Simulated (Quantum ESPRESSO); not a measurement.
# Run report: MgMn₂O₄, band-structure run (part 1 of 2)

System: MgMn₂O₄ (7 atoms in the cell).
Method: Kohn-Sham DFT of a periodic cell, r2SCAN, SG15 PBE 1.2, spin-polarised (Quantum ESPRESSO 7.5).

The structure derives from a Materials Project entry.

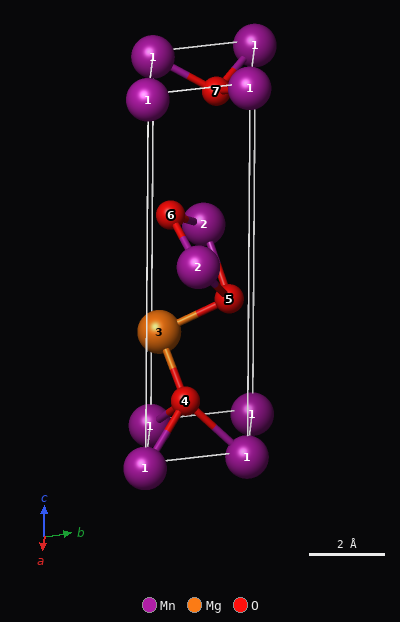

Figure 1. The input geometry (ball-and-stick view of the reduced cell, seen at an oblique angle; atoms are numbered from 1 in the order of the input). An atom can appear more than once, as a periodic image. Near neighbours in the periodic cell (some may lie outside the picture): Mn has 6 O at 1.94 to 2.28 Å; Mg has 6 O at 2.11 to 2.19 Å; O has 3 Mg at 2.11 to 2.19 Å and 3 Mn at 2.27 to 2.28 Å; O has 3 Mn at 1.94 to 1.95 Å.

### Key numbers

```json
{"quantity": "outcome", "value": "converged"}
{"quantity": "space group (tolerance 0.01 Å)", "value": "Cm (8)"}
{"quantity": "electrons treated", "value": "64"}
{"quantity": "free energy", "value": "−8643.0738 eV"}
{"quantity": "Fermi energy", "value": "8.822 eV"}
{"quantity": "gap on the k-point mesh", "value": "none (metallic)"}
{"quantity": "net moment of the cell", "value": "8.00 μB"}
{"quantity": "integrated absolute moment", "value": "8.59 μB"}
{"quantity": "largest force (length of the vector)", "value": "0.622 eV/Å"}
{"quantity": "hardware", "value": "4 threads of Arm Neoverse V1, 112 GiB of memory available, shared host"}
{"quantity": "wall time", "value": "16 min (CPU time 63 min)"}
{"quantity": "peak memory", "value": "1 GiB"}
```

### Notes

Further notes kept with the run: potentials made for another functional. Points of doubt noted for this run: coarse mesh; potentials made for another functional. The k-point mesh is coarse for a cell of this size, so the results may not be converged.

### Input
```
&CONTROL
  calculation = 'scf'
  prefix = 'pwscf'
  outdir = './tmp'
  pseudo_dir = './pseudo'
  tprnfor = .true.
  disk_io = 'low'
/
&SYSTEM
  ibrav = 0
  celldm(1) = 8
  nat = 7
  ntyp = 3
  ecutwfc = 88
  nbnd = 46
  input_dft = 'r2scan'
  occupations = 'smearing'
  smearing = 'fd'
  degauss = 0.00367493
  nspin = 2
  starting_magnetization(1) = 0.2667
  starting_magnetization(2) = 0
  starting_magnetization(3) = 0
  nosym = .true.
/
&ELECTRONS
  conv_thr = 1d-08
  electron_maxstep = 120
  mixing_beta = 0.3
/
ATOMIC_SPECIES
Mn    54.9380 Mn_ONCV_PBE-1.2.upf
Mg    24.3050 Mg_ONCV_PBE-1.2.upf
O     15.9990 O_ONCV_PBE-1.2.upf
CELL_PARAMETERS alat
  0.6277567221444  -0.3629870966046   0.0000000000000
  0.6277567221444   0.3629870966046   0.0000000000000
 -0.4218181864240   0.0000000000000   2.3493669858081
ATOMIC_POSITIONS crystal
Mn     0.9949765000    0.9949765000    0.9839770000
Mn     0.5052510000    0.5052510000    0.5163830000
Mg     0.0846050000    0.0846050000    0.2566170000
O      0.3750135000    0.3750135000    0.1272820000
O      0.7899505000    0.7899505000    0.3721180000
O      0.1987395000    0.1987395000    0.5961880000
O      0.6347340000    0.6347340000    0.9036830000
K_POINTS automatic
4 4 1 0 0 0
```

### File bands.in
```
&CONTROL
  calculation = 'bands'
  prefix = 'pwscf'
  outdir = './tmp'
  pseudo_dir = './pseudo'
  disk_io = 'low'
  verbosity = 'high'
/
&SYSTEM
  ibrav = 0
  celldm(1) = 8
  nat = 7
  ntyp = 3
  ecutwfc = 88
  nbnd = 46
  input_dft = 'r2scan'
  occupations = 'smearing'
  smearing = 'fd'
  degauss = 0.00367493
  nspin = 2
  starting_magnetization(1) = 0.2667
  starting_magnetization(2) = 0
  starting_magnetization(3) = 0
  nosym = .true.
/
&ELECTRONS
  conv_thr = 1d-08
  electron_maxstep = 120
  mixing_beta = 0.3
  diago_full_acc = .true.
  startingwfc = 'random'
/
ATOMIC_SPECIES
Mn    54.9380 Mn_ONCV_PBE-1.2.upf
Mg    24.3050 Mg_ONCV_PBE-1.2.upf
O     15.9990 O_ONCV_PBE-1.2.upf
CELL_PARAMETERS alat
  0.6277567221444  -0.3629870966046   0.0000000000000
  0.6277567221444   0.3629870966046   0.0000000000000
 -0.4218181864240   0.0000000000000   2.3493669858081
ATOMIC_POSITIONS crystal
Mn     0.9949765000    0.9949765000    0.9839770000
Mn     0.5052510000    0.5052510000    0.5163830000
Mg     0.0846050000    0.0846050000    0.2566170000
O      0.3750135000    0.3750135000    0.1272820000
O      0.7899505000    0.7899505000    0.3721180000
O      0.1987395000    0.1987395000    0.5961880000
O      0.6347340000    0.6347340000    0.9036830000
K_POINTS crystal
60
 0.0000000000  0.0000000000  0.0000000000 1
-0.0714285714 -0.0714285714  0.0000000000 1
-0.1428571429 -0.1428571429  0.0000000000 1
-0.2142857143 -0.2142857143  0.0000000000 1
-0.2857142857 -0.2857142857  0.0000000000 1
-0.3571428571 -0.3571428571  0.0000000000 1
-0.4285714286 -0.4285714286  0.0000000000 1
-0.5000000000 -0.5000000000  0.0000000000 1
-0.5078692112 -0.5078692112  0.1693150237 1
-0.5000000000 -0.5000000000  0.5000000000 1
-0.5429346128 -0.4570653872  0.5000000000 1
-0.5858692256 -0.4141307744  0.5000000000 1
-0.6288038384 -0.3711961616  0.5000000000 1
-0.6717384512 -0.3282615488  0.5000000000 1
-0.3282615488  0.3282615488  0.5000000000 1
-0.2872288552  0.2872288552  0.5000000000 1
-0.2461961616  0.2461961616  0.5000000000 1
-0.2051634680  0.2051634680  0.5000000000 1
-0.1641307744  0.1641307744  0.5000000000 1
-0.1230980808  0.1230980808  0.5000000000 1
-0.0820653872  0.0820653872  0.5000000000 1
-0.0410326936  0.0410326936  0.5000000000 1
 0.0000000000  0.0000000000  0.5000000000 1
-0.0703043984 -0.0703043984  0.5472407109 1
-0.1406087968 -0.1406087968  0.5944814218 1
-0.2109131952 -0.2109131952  0.6417221327 1
-0.2812175936 -0.2812175936  0.6889628436 1
-0.3515219920 -0.3515219920  0.7362035545 1
-0.4218263904 -0.4218263904  0.7834442654 1
-0.4921307888 -0.4921307888  0.8306849763 1
-0.5000000000 -0.5000000000  0.0000000000 1
-0.5409295656 -0.4590704344  0.0000000000 1
-0.5818591313 -0.4181408687  0.0000000000 1
-0.6227886969 -0.3772113031  0.0000000000 1
-0.6637182626 -0.3362817374  0.0000000000 1
-0.3362817374  0.3362817374  0.0000000000 1
-0.2942465202  0.2942465202  0.0000000000 1
-0.2522113031  0.2522113031  0.0000000000 1
-0.2101760859  0.2101760859  0.0000000000 1
-0.1681408687  0.1681408687  0.0000000000 1
-0.1261056515  0.1261056515  0.0000000000 1
-0.0840704344  0.0840704344  0.0000000000 1
-0.0420352172  0.0420352172  0.0000000000 1
 0.0000000000  0.0000000000  0.0000000000 1
-0.0714285714  0.0000000000  0.0000000000 1
-0.1428571429  0.0000000000  0.0000000000 1
-0.2142857143  0.0000000000  0.0000000000 1
-0.2857142857  0.0000000000  0.0000000000 1
-0.3571428571  0.0000000000  0.0000000000 1
-0.4285714286  0.0000000000  0.0000000000 1
-0.5000000000  0.0000000000  0.0000000000 1
-0.5000000000  0.0000000000  0.5000000000 1
-0.4375000000  0.0000000000  0.4375000000 1
-0.3750000000  0.0000000000  0.3750000000 1
-0.3125000000  0.0000000000  0.3125000000 1
-0.2500000000  0.0000000000  0.2500000000 1
-0.1875000000  0.0000000000  0.1875000000 1
-0.1250000000  0.0000000000  0.1250000000 1
-0.0625000000  0.0000000000  0.0625000000 1
 0.0000000000  0.0000000000  0.0000000000 1
```

Run as:
```bash
OMP_NUM_THREADS=1 mpirun -n 4 pw.x -in pw.in > pw.out
OMP_NUM_THREADS=1 mpirun -n 4 pw.x -nk 4 -in bands.in > bands.out
```

### The program's output
```
This program is part of the open-source Quantum ESPRESSO suite
     for quantum simulation of materials; please cite
         "P. Giannozzi et al., J. Phys.:Condens. Matter 21 395502 (2009);
         "P. Giannozzi et al., J. Phys.:Condens. Matter 29 465901 (2017);
         "P. Giannozzi et al., J. Chem. Phys. 152 154105 (2020);
          URL
     in publications or presentations arising from this work. More details at

     IMPORTANT: XC functional enforced from input :
     Exchange-correlation= R2SCAN
                           (   0   0   0   0   0 497 498)
     Any further DFT definition will be discarded
     Please, verify this is what you really want

     Subspace diagonalization in iterative solution of the eigenvalue problem:
     a serial algorithm will be used

     --------------------
     sticks:   dense  smooth     PW     G-vecs:    dense   smooth      PW
     Min         205     205     60                15278    15278    2462
     Max         206     206     61                15283    15283    2474
     Sum         821     821    241                61125    61125    9863

     Using Slab Decomposition

     bravais-lattice index     =            0
     lattice parameter (alat)  =       8.0000  a.u.
     unit-cell volume          =     548.1929 (a.u.)^3
     number of atoms/cell      =            7
     number of atomic types    =            3
     number of electrons       =        64.00
     number of Kohn-Sham states=           46
     kinetic-energy cutoff     =      88.0000  Ry
     charge density cutoff     =     352.0000  Ry
     scf convergence threshold =      1.0E-08
     mixing beta               =       0.3000
     number of iterations used =            8  plain     mixing
     Exchange-correlation= R2SCAN
                           (   0   0   0   0   0 497 498)

     celldm(1)=   8.000000  celldm(2)=   0.000000  celldm(3)=   0.000000
     celldm(4)=   0.000000  celldm(5)=   0.000000  celldm(6)=   0.000000

     crystal axes: (cart. coord. in units of alat)
               a(1) = (   0.627757  -0.362987   0.000000 )
               a(2) = (   0.627757   0.362987   0.000000 )
               a(3) = (  -0.421818   0.000000   2.349367 )

     reciprocal axes: (cart. coord. in units 2 pi/alat)
               b(1) = (  0.796487 -1.377459  0.143006 )
               b(2) = (  0.796487  1.377459  0.143006 )
               b(3) = ( -0.000000  0.000000  0.425647 )

     PseudoPot. # 1 for Mn read from file:
     Mn_ONCV_PBE-1.2.upf
     Pseudo is Norm-conserving, Zval = 15.0
     Generated using ONCVPSP code by D. R. Hamann
     Using radial grid of  602 points,  6 beta functions with:
                l(1) =   0
                l(2) =   0
                l(3) =   1
                l(4) =   1
                l(5) =   2
                l(6) =   2

     PseudoPot. # 2 for Mg read from file:
     Mg_ONCV_PBE-1.2.upf
     Pseudo is Norm-conserving, Zval = 10.0
     Generated using ONCVPSP code by D. R. Hamann
     Using radial grid of  602 points,  4 beta functions with:
                l(1) =   0
                l(2) =   0
                l(3) =   1
                l(4) =   1

     PseudoPot. # 3 for O  read from file:
     O_ONCV_PBE-1.2.upf
     Pseudo is Norm-conserving, Zval =  6.0
     Generated using ONCVPSP code by D. R. Hamann
     Using radial grid of  602 points,  4 beta functions with:
                l(1) =   0
                l(2) =   0
                l(3) =   1
                l(4) =   1

     atomic species   valence    mass     pseudopotential
     Mn               15.00    54.93800     Mn( 1.00)
     Mg               10.00    24.30500     Mg( 1.00)
     O                 6.00    15.99900     O ( 1.00)

     Starting magnetic structure
     atomic species   magnetization
     Mn              0.267
     Mg              0.000
     O               0.000

     No symmetry found

   Cartesian axes

     site n.     atom                  positions (alat units)
         1        Mn     tau(   1) = (   0.8341470   0.0000000   2.3117231  )
         2        Mn     tau(   2) = (   0.4165297   0.0000000   1.2131732  )
         3        Mg     tau(   3) = (  -0.0020230   0.0000000   0.6028875  )
         4        O      tau(   4) = (   0.4171446  -0.0000000   0.2990321  )
         5        O      tau(   5) = (   0.8348273  -0.0000000   0.8742417  )
         6        O      tau(   6) = (  -0.0019628   0.0000000   1.4006644  )
         7        O      tau(   7) = (   0.4157271   0.0000000   2.1230830  )

     number of k points=    10  Fermi-Dirac smearing, width (Ry)=  0.0037
                       cart. coord. in units 2pi/alat
        k(    1) = (   0.0000000   0.0000000   0.0000000), wk =   0.0625000
        k(    2) = (   0.1991217   0.3443649   0.0357514), wk =   0.1250000
        k(    3) = (  -0.3982434  -0.6887297  -0.0715028), wk =   0.0625000
        k(    4) = (   0.1991217  -0.3443649   0.0357514), wk =   0.1250000
        k(    5) = (   0.3982434   0.0000000   0.0715028), wk =   0.1250000
        k(    6) = (  -0.1991217  -1.0330946  -0.0357514), wk =   0.1250000
        k(    7) = (   0.0000000  -0.6887297   0.0000000), wk =   0.1250000
        k(    8) = (  -0.3982434   0.6887297  -0.0715028), wk =   0.0625000
        k(    9) = (  -0.1991217   1.0330946  -0.0357514), wk =   0.1250000
        k(   10) = (  -0.7964869   0.0000000  -0.1430056), wk =   0.0625000

     Dense  grid:    61125 G-vectors     FFT dimensions: (  36,  36, 120)

     WARNING: libxc functional with ID  497 depends
      on external parameters: check the user_guide of
      QE if you need to modify them or to check their
      default values.

     WARNING: libxc functional with ID  498 depends
      on external parameters: check the user_guide of
      QE if you need to modify them or to check their
      default values.
     Generating pointlists ...
     new r_m :   0.1892 (alat units)  1.5133 (a.u.) for type    1
     new r_m :   0.2058 (alat units)  1.6464 (a.u.) for type    2
     new r_m :   0.1892 (alat units)  1.5133 (a.u.) for type    3

     Initial potential from superposition of free atoms

     starting charge      63.8214, renormalised to      64.0000
     Starting wfcs are random

     Self-consistent Calculation

     iteration #  1     ecut=    88.00 Ry     beta= 0.30
     Davidson diagonalization with overlap
     ethr =  1.00E-02,  avg # of iterations = 10.5

     total energy              =    -634.59541228 Ry
     estimated scf accuracy    <      41.31070636 Ry

     total magnetization       =     8.00 Bohr mag/cell
     absolute magnetization    =     8.17 Bohr mag/cell

     iteration #  2     ecut=    88.00 Ry     beta= 0.30
     Davidson diagonalization with overlap
     ethr =  1.00E-02,  avg # of iterations =  1.0

     total energy              =    -635.10187419 Ry
     estimated scf accuracy    <      15.13932905 Ry

     total magnetization       =     8.00 Bohr mag/cell
     absolute magnetization    =     8.34 Bohr mag/cell

     iteration #  3     ecut=    88.00 Ry     beta= 0.30
     Davidson diagonalization with overlap
     ethr =  1.00E-02,  avg # of iterations =  1.0

     total energy              =    -635.16755149 Ry
     estimated scf accuracy    <       4.24756125 Ry

     total magnetization       =     8.00 Bohr mag/cell
     absolute magnetization    =     8.29 Bohr mag/cell

     iteration #  4     ecut=    88.00 Ry     beta= 0.30
     Davidson diagonalization with overlap
     ethr =  6.64E-03,  avg # of iterations =  1.0

     total energy              =    -635.14489743 Ry
     estimated scf accuracy    <       3.52562139 Ry

     total magnetization       =     8.00 Bohr mag/cell
     absolute magnetization    =     8.75 Bohr mag/cell

     iteration #  5     ecut=    88.00 Ry     beta= 0.30
     Davidson diagonalization with overlap
     ethr =  5.51E-03,  avg # of iterations =  1.0

     total energy              =    -635.23144794 Ry
     estimated scf accuracy    <       0.52079513 Ry

     total magnetization       =     8.00 Bohr mag/cell
     absolute magnetization    =     8.55 Bohr mag/cell

     iteration #  6     ecut=    88.00 Ry     beta= 0.30
     Davidson diagonalization with overlap
     ethr =  8.14E-04,  avg # of iterations =  1.0

     total energy              =    -635.24811937 Ry
     estimated scf accuracy    <       0.14486332 Ry

     total magnetization       =     8.00 Bohr mag/cell
     absolute magnetization    =     8.48 Bohr mag/cell

     iteration #  7     ecut=    88.00 Ry     beta= 0.30
     Davidson diagonalization with overlap
     ethr =  2.26E-04,  avg # of iterations =  1.1

     total energy              =    -635.25239426 Ry
     estimated scf accuracy    <       0.05519123 Ry

     total magnetization       =     8.00 Bohr mag/cell
     absolute magnetization    =     8.50 Bohr mag/cell

     iteration #  8     ecut=    88.00 Ry     beta= 0.30
     Davidson diagonalization with overlap
     ethr =  8.62E-05,  avg # of iterations =  1.2

     total energy              =    -635.25396729 Ry
     estimated scf accuracy    <       0.00573723 Ry

     total magnetization       =     8.00 Bohr mag/cell
     absolute magnetization    =     8.52 Bohr mag/cell

     iteration #  9     ecut=    88.00 Ry     beta= 0.30
     Davidson diagonalization with overlap
     ethr =  8.96E-06,  avg # of iterations =  4.3

     total energy              =    -635.25404809 Ry
     estimated scf accuracy    <       0.00492098 Ry

     total magnetization       =     8.00 Bohr mag/cell
     absolute magnetization    =     8.53 Bohr mag/cell

     iteration # 10     ecut=    88.00 Ry     beta= 0.30
     Davidson diagonalization with overlap
     ethr =  7.69E-06,  avg # of iterations =  1.9

     total energy              =    -635.25418981 Ry
     estimated scf accuracy    <       0.00010598 Ry

     total magnetization       =     8.00 Bohr mag/cell
     absolute magnetization    =     8.57 Bohr mag/cell

     iteration # 11     ecut=    88.00 Ry     beta= 0.30
     Davidson diagonalization with overlap
     ethr =  1.66E-07,  avg # of iterations =  4.7

     total energy              =    -635.25419656 Ry
     estimated scf accuracy    <       0.00010118 Ry

     total magnetization       =     8.00 Bohr mag/cell
     absolute magnetization    =     8.57 Bohr mag/cell

     iteration # 12     ecut=    88.00 Ry     beta= 0.30
     Davidson diagonalization with overlap
     ethr =  1.58E-07,  avg # of iterations =  1.4

     total energy              =    -635.25420177 Ry
     estimated scf accuracy    <       0.00004612 Ry
```
